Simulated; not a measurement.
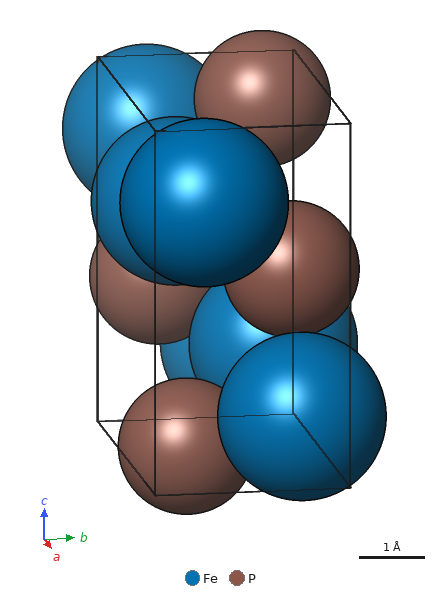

This space-filling model is shown from a general direction. Lines trace the edges of the conventional unit cell. Cell: a = 5.204 Å, b = 3.083 Å, c = 5.811 Å, α = 90.00°, β = 90.00°, γ = 90.00°.

What structure is drawn here?

- The material is FeP.
- Space group: Pnma (No. 62). Lattice: primitive orthorhombic.
- Content of the cell: 4 Fe, 4 P (Z = 4).
- About every Fe there are six P at about 2.2 to 2.4 Å. About every P there are six Fe at about 2.2 to 2.4 Å. Some metal-metal contacts may not be counted.

Starting structure: a structure based on an entry of the Crystallography Open Database. The cell was then strained or its atoms displaced on purpose. It was set up as input for a calculation with the program.

Cost: the PBE fixed-volume relaxation behind this (8 atoms in its input) was stopped at its time limit after 8.3 min of wall time on 2 threads of Arm Neoverse N1, with a peak memory of 1.1 GiB. The host was shared, and the program was a development build.
